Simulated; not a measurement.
**GaSb: geometry relaxation (part 1 of 3)**

System: GaSb (12 atoms in the cell).
Method: DFT PBE, scalar-relativistic, plane waves, PAW.

The structure derives from a Materials Project entry. The run did not end well. It belongs to a series of runs on one base structure; here: wire along [0 0 1], 12 atoms a period. Figures and captions count atoms from 1; the log counts them from 0 in places.

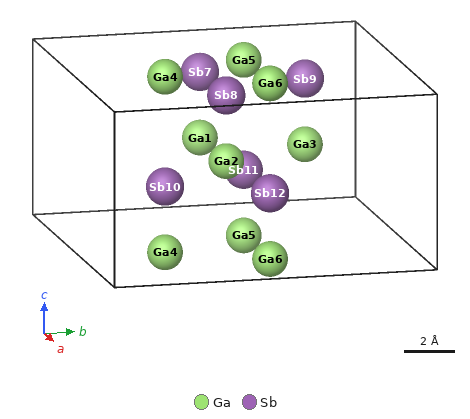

Fig. 1: The starting structure (spheres-only view of the cell of the calculation, with the vacuum cut short, seen slightly off an axis; atoms are numbered from 1 in the order of the input). An atom can appear more than once, as a periodic image.

**Input file**
```yaml
crystal:
  lattice:
    - [15.6, 0.0, 0.0]
    - [0.0, 15.6, 0.0]
    - [0.0, 0.0, 7.2162039371]
  atoms:
    - { symbol: Ga, position: [0.2894325902, 0.4594762831, 0.5003538061], spin: 0.3 }
    - { symbol: Ga, position: [0.5701891366, 0.4594762831, 0.5003538061], spin: 0.3 }
    - { symbol: Ga, position: [0.4298108634, 0.7026185845, 0.5003538061], spin: 0.3 }
    - { symbol: Ga, position: [0.5701891366, 0.2973814155, 0.0003538061], spin: 0.3 }
    - { symbol: Ga, position: [0.4298108634, 0.5405237169, 0.0003538061], spin: 0.3 }
    - { symbol: Ga, position: [0.7105674098, 0.5405237169, 0.0003538061], spin: 0.3 }
    - { symbol: Sb, position: [0.2894325902, 0.4594762831, 0.8745461939], spin: 0.3 }
    - { symbol: Sb, position: [0.5701891366, 0.4594762831, 0.8745461939], spin: 0.3 }
    - { symbol: Sb, position: [0.4298108634, 0.7026185845, 0.8745461939], spin: 0.3 }
    - { symbol: Sb, position: [0.5701891366, 0.2973814155, 0.3745461939], spin: 0.3 }
    - { symbol: Sb, position: [0.4298108634, 0.5405237169, 0.3745461939], spin: 0.3 }
    - { symbol: Sb, position: [0.7105674098, 0.5405237169, 0.3745461939], spin: 0.3 }
basis:
  ecutwfc: 420
kpoints:
  mp_grid: { grid: [1, 1, 8] }
hamiltonian:
  xc: pbe
scf:
  occupations: { method: gaussian, width: 0.05 }
output:
  forces: true
  stress: true
  eigenvalues: true
  populations: true
  write_density: true
  write_potential: true
  elf: true
  volumetric_format: npy
magnetization:
  spin_polarized: true
relax:
  adjacent_minimum: "off"
  f_tol: 0.02
  max_steps: 45
  cell: { fix: [a, b, alpha, beta, gamma], stress_tol: 0.03 }
```

Machine: 4 threads of AMD EPYC (Zen 3), 32 GiB of memory available, shared host.

Launch command:
```bash
dft run input.yaml --threads 4 --pin off --max-ram 11264MiB --backend cpu --events-out ev --progress --plain --runs-dir out
```

**The program's output**
```
Engine: dft, x86_64-unknown-linux-gnu
Pseudopotentials: kind: paw
Pseudopotential: Ga, paw, valence charge 13, recommended cutoff 420 eV (normal), Ga.paw
Pseudopotential: Sb, paw, valence charge 15, recommended cutoff 420 eV (normal), Sb.paw
Functional definition: PBE
  parameter kappa = 0.804
  parameter beta = 0.06672455060314922
  exchange = pbe_x(kappa = kappa, mu = beta*pi^2/3)
  correlation = pbe_c(beta = beta)
Crystal: 12 atoms, lattice volume = 1756.135 Å³
Basis set: ecut = 420 eV, 34297 PW (Γ), exchange–correlation on 216×216×100 points (8 copies of the dense FFT grid, shifted against one another)
Bands: 103, of which v1, the nominal top of the filled ones, is band 84 counted from 1 (83 counted from 0)
Symmetry: 2 space group operations
Space group: P21 (ITA 4), of the structure as read, at distance tolerance 1.2e-4 Å
Magnetic group: BNS 4.7 (UNI 14), of the structure as read, at distance tolerance 1.2e-4 Å
k-points: 5 of 8 (time reversal used)
Non-local potential: Ga, projectors of the file, l = 0: 2, l = 1: 2, l = 2: 3, l = 3: 1
Non-local potential: Sb, projectors of the file, l = 0: 2, l = 1: 2, l = 2: 2, l = 3: 2
PAW form: soft (Blöchl's): semilocal exchange-correlation on the pseudo side does not see the compensation charge
PAW one-centre angular grid: Ga, 590 points (default); XC on 64 Gauss nodes
PAW one-centre angular grid: Sb, 590 points (default); XC on 64 Gauss nodes
Initial density: superposition of atomic densities (neutral atoms: chi_scale 0, normalization atom)
Starting moments: Σ|m| = 3.6 μB on 12 of 12 sites
Initial wavefunctions: pseudopotential atomic-orbital guess
Functional: x = pbe(κ = 0.804, μ = 0.2195149727645171), c = pbe(β = 0.06672455060314922)
iter 1 solved again at ethr=2.88e-3 eV; its pass at ethr=3.10e-3 eV (dr2=4.84e0 eV) is discarded
SCF iter   1: F=—  HF=-61597.291358 eV  |F-HF|=—  |Δ(HF+E_count)|=         —  Δρ=1.10e-2 (↑1.06e-2 ↓1.10e-2)  dr2=4.85e0  dr2_m=1.47e0  M=1.337 μB ∫|m|=1.338 μB  β_m=0.30  ethr=2.88e-3  ⟨swp⟩=1.8  Hψ=5252  notcnv=0
preconditioner: auto → LDOS  [metal: Δε(μ)=0.006 eV  Ē_g=12.448 eV  σ=0.050 eV  W_gap=0.07  n_scr=184 (ndim 8)  ℏωp=9.2 eV  f_vac=0.684  D(μ)=30.84/eV (n_scr^D=152)]
spin=Collinear: LDOS preconditioning applied to the charge; magnetization (m = ρ↑ − ρ↓) channel mixes plain (no charge-response kernel on spin).
SCF iter   2: F=—  HF=-61597.030905 eV  |F-HF|=—  |Δ(HF+E_count)|=   2.60e-1  Δρ=8.22e-3 (↑7.31e-3 ↓8.22e-3)  dr2=3.46e0  dr2_m=7.28e-1  M=1.540 μB ∫|m|=1.544 μB  β_m=0.30  ethr=2.88e-3  ⟨swp⟩=1.4  Hψ=1041  notcnv=0
SCF iter   3: F=—  HF=-61596.524049 eV  |F-HF|=—  |Δ(HF+E_count)|=   5.07e-1  Δρ=5.70e-3 (↑4.57e-3 ↓5.70e-3)  dr2=1.07e0  dr2_m=3.63e-1  M=1.837 μB ∫|m|=1.842 μB  β_m=0.30  ethr=2.06e-3  ⟨swp⟩=4.1  Hψ=1633  notcnv=0  defer=14
SCF iter   4: F=—  HF=-61596.448688 eV  |F-HF|=—  |Δ(HF+E_count)|=   7.54e-2  Δρ=3.98e-3 (↑3.98e-3 ↓3.26e-3)  dr2=3.36e-1  dr2_m=1.84e-1  M=2.156 μB ∫|m|=2.165 μB  β_m=0.30  ethr=6.35e-4  ⟨swp⟩=3.8  Hψ=1628  notcnv=0  defer=48
SCF iter   5: F=—  HF=-61596.433986 eV  |F-HF|=—  |Δ(HF+E_count)|=   1.47e-2  Δρ=2.92e-3 (↑2.92e-3 ↓2.35e-3)  dr2=1.19e-1  dr2_m=9.82e-2  M=2.552 μB ∫|m|=2.564 μB  β_m=0.30  ethr=2.00e-4  ⟨swp⟩=2.5  Hψ=1202  notcnv=0  defer=110
SCF iter   6: F=—  HF=-61596.460716 eV  |F-HF|=—  |Δ(HF+E_count)|=   2.67e-2  Δρ=1.96e-3 (↑1.87e-3 ↓1.96e-3)  dr2=1.91e-2  dr2_m=5.60e-2  M=2.935 μB ∫|m|=2.950 μB  β_m=0.30  ethr=7.09e-5  ⟨swp⟩=2.0  Hψ=1340  notcnv=0  defer=110
SCF iter   7: F=—  HF=-61596.495848 eV  |F-HF|=—  |Δ(HF+E_count)|=   3.51e-2  Δρ=1.55e-3 (↑1.55e-3 ↓1.41e-3)  dr2=9.33e-3  dr2_m=3.44e-2  M=3.221 μB ∫|m|=3.241 μB  β_m=0.30  ethr=1.14e-5  ⟨swp⟩=2.2  Hψ=1358  notcnv=0  defer=106
SCF iter   8: F=—  HF=-61596.520823 eV  |F-HF|=—  |Δ(HF+E_count)|=   2.50e-2  Δρ=1.16e-3 (↑1.16e-3 ↓1.14e-3)  dr2=3.56e-3  dr2_m=2.09e-2  M=3.400 μB ∫|m|=3.425 μB  β_m=0.30  ethr=5.55e-6  ⟨swp⟩=2.0  Hψ=1267  notcnv=0  defer=106
SCF iter   9: F=—  HF=-61596.539206 eV  |F-HF|=—  |Δ(HF+E_count)|=   1.84e-2  Δρ=9.05e-4 (↑9.05e-4 ↓8.90e-4)  dr2=1.26e-3  dr2_m=1.28e-2  M=3.517 μB ∫|m|=3.549 μB  β_m=0.30  ethr=2.12e-6  ⟨swp⟩=3.0  Hψ=1844  notcnv=0  defer=106
Mixer restart at iter 9: flushing history
spin-set hold released at iteration 9 (site moments contracting): the magnetisation degrees of freedom join the quasi-Newton model from the next iteration; the mixer history was flushed
SCF iter  10: F=—  HF=-61596.552428 eV  |F-HF|=—  |Δ(HF+E_count)|=   1.32e-2  Δρ=7.39e-4 (↑7.39e-4 ↓7.09e-4)  dr2=1.81e-3  dr2_m=8.28e-3  M=3.639 μB ∫|m|=3.677 μB  β_m=0.65  ethr=7.49e-7  ⟨swp⟩=2.5  Hψ=1534  notcnv=0  defer=106
SCF iter  11: F=—  HF=-61596.580942 eV  |F-HF|=—  |Δ(HF+E_count)|=   2.85e-2  Δρ=1.81e-4 (↑1.65e-4 ↓1.81e-4)  dr2=8.72e-4  dr2_m=3.84e-4  M=3.966 μB ∫|m|=4.035 μB  β_m=0.78  ethr=7.49e-7  ⟨swp⟩=3.0  Hψ=2047  notcnv=0  defer=106
SCF iter  12: F=—  HF=-61596.582584 eV  |F-HF|=—  |Δ(HF+E_count)|=   1.64e-3  Δρ=7.58e-5 (↑6.76e-5 ↓7.58e-5)  dr2=2.56e-4  dr2_m=4.71e-5  M=3.990 μB ∫|m|=4.068 μB  β_m=0.79  ethr=5.19e-7  ⟨swp⟩=2.0  Hψ=1798  notcnv=0  defer=106
SCF iter  13: F=—  HF=-61596.582792 eV  |F-HF|=—  |Δ(HF+E_count)|=   2.08e-4  Δρ=3.42e-5 (↑3.42e-5 ↓3.30e-5)  dr2=4.71e-5  dr2_m=8.61e-6  M=3.994 μB ∫|m|=4.076 μB  β_m=0.73  ethr=1.52e-7  ⟨swp⟩=2.0  Hψ=1765  notcnv=0  defer=106
SCF iter  14: F=—  HF=-61596.582844 eV  |F-HF|=—  |Δ(HF+E_count)|=   5.14e-5  Δρ=1.57e-5 (↑1.31e-5 ↓1.57e-5)  dr2=9.89e-6  dr2_m=2.09e-6  M=3.996 μB ∫|m|=4.079 μB  β_m=0.74  ethr=2.80e-8  ⟨swp⟩=2.5  Hψ=1735  notcnv=0  defer=106
SCF iter  15: F=—  HF=-61596.582854 eV  |F-HF|=—  |Δ(HF+E_count)|=   1.00e-5  Δρ=8.96e-6 (↑5.79e-6 ↓8.96e-6)  dr2=3.09e-6  dr2_m=6.75e-7  M=3.996 μB ∫|m|=4.079 μB  β_m=0.87  ethr=5.88e-9  ⟨swp⟩=2.0  Hψ=1696  notcnv=0  defer=106
SCF iter  16: F=—  HF=-61596.582858 eV  |F-HF|=—  |Δ(HF+E_count)|=   4.08e-6  Δρ=4.08e-6 (↑3.71e-6 ↓4.08e-6)  dr2=9.92e-7  dr2_m=1.53e-7  M=3.995 μB ∫|m|=4.079 μB  β_m=0.92  ethr=1.84e-9  ⟨swp⟩=2.0  Hψ=1757  notcnv=0  defer=106
SCF iter  17: F=—  HF=-61596.582859 eV  |F-HF|=—  |Δ(HF+E_count)|=   1.10e-6  Δρ=1.83e-6 (↑1.82e-6 ↓1.83e-6)  dr2=2.44e-7  dr2_m=3.21e-8  M=3.995 μB ∫|m|=4.078 μB  β_m=0.91  ethr=5.90e-10  ⟨swp⟩=2.0  Hψ=1768  notcnv=0  defer=106
SCF iter  18: F=—  HF=-61596.582859 eV  |F-HF|=—  |Δ(HF+E_count)|=   1.80e-7  Δρ=1.02e-6 (↑1.02e-6 ↓7.77e-7)  dr2=8.14e-8  dr2_m=7.14e-9  M=3.995 μB ∫|m|=4.078 μB  β_m=0.92  ethr=5.95e-11  ⟨swp⟩=20.1  Hψ=8346  notcnv=0
SCF iter  19: F=—  HF=-61596.582859 eV  |F-HF|=—  |Δ(HF+E_count)|=   4.79e-8  Δρ=5.42e-7 (↑5.42e-7 ↓5.40e-7)  dr2=3.56e-8  dr2_m=9.41e-10  M=3.995 μB ∫|m|=4.078 μB  β_m=0.81  ethr=4.85e-11  ⟨swp⟩=10.0  Hψ=6443  notcnv=0
SCF iter  20: F=-61596.582859 eV  HF=-61596.582859 eV  |F-HF|=4.94e-9  |Δ(HF+E_count)|=   5.31e-9  Δρ=3.06e-7 (↑2.91e-7 ↓3.06e-7)  dr2=1.01e-8  dr2_m=4.22e-10  M=3.995 μB ∫|m|=4.078 μB  ethr=2.12e-11  ⟨swp⟩=8.7  Hψ=5844  notcnv=0
SCF 1 converged in 20 iterations: F = -61596.582859 eV  dr2 = 1.01e-8
  greatest PAW one-centre occupation: 0.996 electrons in one spin orbital (limit 2), on the Sb atom at site 11 (counted from 0), in its partial waves of l = 2
relax step   1: F+E_penalty+E_count = -61596.58285911 eV  Δ(F+E_penalty+E_count) = +0.000e0 eV  max|allowed force component| = 6.371e-1 eV/Å  Δτ_max = 0.0000 Å  P = -0.129 GPa  Ω = 1756.135 Å³  fix = [a, b, alpha, beta, gamma]  reactions: a -0.014, b -0.064 GPa; gamma +0.039 GPa/rad  (20 SCF iters, dr2 threshold 1.00e-7 eV, accepted)
Crystal: 12 atoms, lattice volume = 1748.314 Å³
Basis set: ecut = 420 eV, 34137 PW (Γ), exchange–correlation on 216×216×100 points (8 copies of the dense FFT grid, shifted against one another)
Initial density: handed on by an earlier stage of this run
Starting moments: Σ|m| = 3.6 μB on 12 of 12 sites; this step starts from the density that it was given
Initial wavefunctions: those handed on with the density
iter 1 solved again at ethr=1.35e-4 eV; its pass at ethr=3.10e-3 eV (dr2=2.26e-1 eV) is discarded
SCF iter   1: F=—  HF=-61597.123267 eV  |F-HF|=—  |Δ(HF+E_count)|=         —  Δρ=5.57e-3 (↑3.83e-3 ↓5.57e-3)  dr2=2.24e-1  dr2_m=3.12e-1  M=3.807 μB ∫|m|=3.924 μB  β_m=0.30  ethr=1.35e-4  ⟨swp⟩=4.6  Hψ=4587  notcnv=0  defer=2
preconditioner: auto → LDOS  [metal: Δε(μ)=0.027 eV  Ē_g=12.616 eV  σ=0.050 eV  W_gap=0.30  n_scr=184 (ndim 8)  ℏωp=9.2 eV  f_vac=0.701  D(μ)=6.86/eV (n_scr^D=12)]
spin=Collinear: LDOS preconditioning applied to the charge; magnetization (m = ρ↑ − ρ↓) channel mixes plain (no charge-response kernel on spin).
SCF iter   2: F=—  HF=-61597.231742 eV  |F-HF|=—  |Δ(HF+E_count)|=   1.08e-1  Δρ=3.93e-3 (↑2.71e-3 ↓3.93e-3)  dr2=1.19e-1  dr2_m=1.56e-1  M=3.837 μB ∫|m|=3.955 μB  β_m=0.65  ethr=1.34e-4  ⟨swp⟩=2.1  Hψ=1125  notcnv=0
SCF iter   3: F=—  HF=-61597.344021 eV  |F-HF|=—  |Δ(HF+E_count)|=   1.12e-1  Δρ=1.96e-4 (↑1.96e-4 ↓1.87e-4)  dr2=4.21e-3  dr2_m=1.67e-4  M=3.919 μB ∫|m|=4.053 μB  β_m=0.68  ethr=7.05e-5  ⟨swp⟩=2.7  Hψ=1506  notcnv=0
SCF iter   4: F=—  HF=-61597.344435 eV  |F-HF|=—  |Δ(HF+E_count)|=   4.15e-4  Δρ=1.13e-4 (↑9.40e-5 ↓1.13e-4)  dr2=8.34e-4  dr2_m=5.19e-5  M=3.935 μB ∫|m|=4.075 μB  β_m=0.69  ethr=2.51e-6  ⟨swp⟩=3.4  Hψ=1945  notcnv=0
SCF iter   5: F=—  HF=-61597.344577 eV  |F-HF|=—  |Δ(HF+E_count)|=   1.41e-4  Δρ=4.16e-5 (↑4.16e-5 ↓4.03e-5)  dr2=1.32e-4  dr2_m=8.55e-6  M=3.945 μB ∫|m|=4.089 μB  β_m=0.63  ethr=4.96e-7  ⟨swp⟩=2.0  Hψ=1671  notcnv=0
SCF iter   6: F=—  HF=-61597.344565 eV  |F-HF|=—  |Δ(HF+E_count)|=   1.16e-5  Δρ=1.32e-5 (↑1.29e-5 ↓1.32e-5)  dr2=8.51e-6  dr2_m=1.43e-6  M=3.948 μB ∫|m|=4.094 μB  β_m=0.67  ethr=7.84e-8  ⟨swp⟩=2.0  Hψ=1586  notcnv=0
SCF iter   7: F=—  HF=-61597.344574 eV  |F-HF|=—  |Δ(HF+E_count)|=   8.83e-6  Δρ=5.90e-6 (↑5.38e-6 ↓5.90e-6)  dr2=1.29e-6  dr2_m=2.98e-7  M=3.949 μB ∫|m|=4.096 μB  β_m=0.74  ethr=7.14e-10  ⟨swp⟩=19.9  Hψ=9856  notcnv=0
iter 8 did not close the SCF: its close was put off for a magnetic moment that had not settled (scf_convergence_deferred on its scf_iter line)
SCF iter   8: F=-61597.344577 eV  HF=-61597.344576 eV  |F-HF|=1.43e-7  |Δ(HF+E_count)|=   2.28e-6  Δρ=1.81e-6 (↑1.81e-6 ↓1.75e-6)  dr2=1.15e-7  dr2_m=4.06e-8  M=3.949 μB ∫|m|=4.096 μB  β_m=0.81  ethr=7.14e-10  ⟨swp⟩=13.5  Hψ=7627  notcnv=0
SCF iter   9: F=-61597.344577 eV  HF=-61597.344577 eV  |F-HF|=1.02e-8  |Δ(HF+E_count)|=   2.36e-7  Δρ=7.23e-7 (↑5.87e-7 ↓7.23e-7)  dr2=1.67e-8  dr2_m=4.71e-9  M=3.949 μB ∫|m|=4.097 μB  ethr=6.83e-11  ⟨swp⟩=7.3  Hψ=6552  notcnv=0
SCF 2 converged in 9 iterations: F = -61597.344577 eV  dr2 = 1.67e-8
[... from here on the iterations of each SCF are left out, up to the last one ...]
relax step   2: F+E_penalty+E_count = -61597.34457661 eV  Δ(F+E_penalty+E_count) = -7.617e-1 eV  max|allowed force component| = 5.960e-1 eV/Å  Δτ_max = 0.1986 Å  P = -0.147 GPa  Ω = 1748.314 Å³  energy of the carried Pulay correction = +3.020e-4 eV  fix = [a, b, alpha, beta, gamma]  reactions: a -0.059, b -0.130 GPa; gamma +0.059 GPa/rad  (9 SCF iters, dr2 threshold 1.20e-6 eV, accepted)
Crystal: 12 atoms, lattice volume = 1744.047 Å³
Basis set: ecut = 420 eV, 34039 PW (Γ), exchange–correlation on 216×216×100 points (8 copies of the dense FFT grid, shifted against one another)
preconditioner: auto → LDOS  [metal: Δε(μ)=0.025 eV  Ē_g=12.654 eV  σ=0.050 eV  W_gap=0.26  n_scr=184 (ndim 8)  ℏωp=9.2 eV  f_vac=0.703  D(μ)=9.98/eV (n_scr^D=30)]
spin=Collinear: LDOS preconditioning applied to the charge; magnetization (m = ρ↑ − ρ↓) channel mixes plain (no charge-response kernel on spin).
SCF 3 converged in 13 iterations: F = -61597.976736 eV  dr2 = 1.03e-8
relax step   3: F+E_penalty+E_count = -61597.97673619 eV  Δ(F+E_penalty+E_count) = -6.322e-1 eV  max|allowed force component| = 5.341e-1 eV/Å  Δτ_max = 0.1978 Å  P = -0.238 GPa  Ω = 1744.047 Å³  energy of the carried Pulay correction = +4.674e-4 eV  fix = [a, b, alpha, beta, gamma]  reactions: a -0.127, b -0.123 GPa; gamma -0.005 GPa/rad  (13 SCF iters, dr2 threshold 1.20e-6 eV, accepted)
```
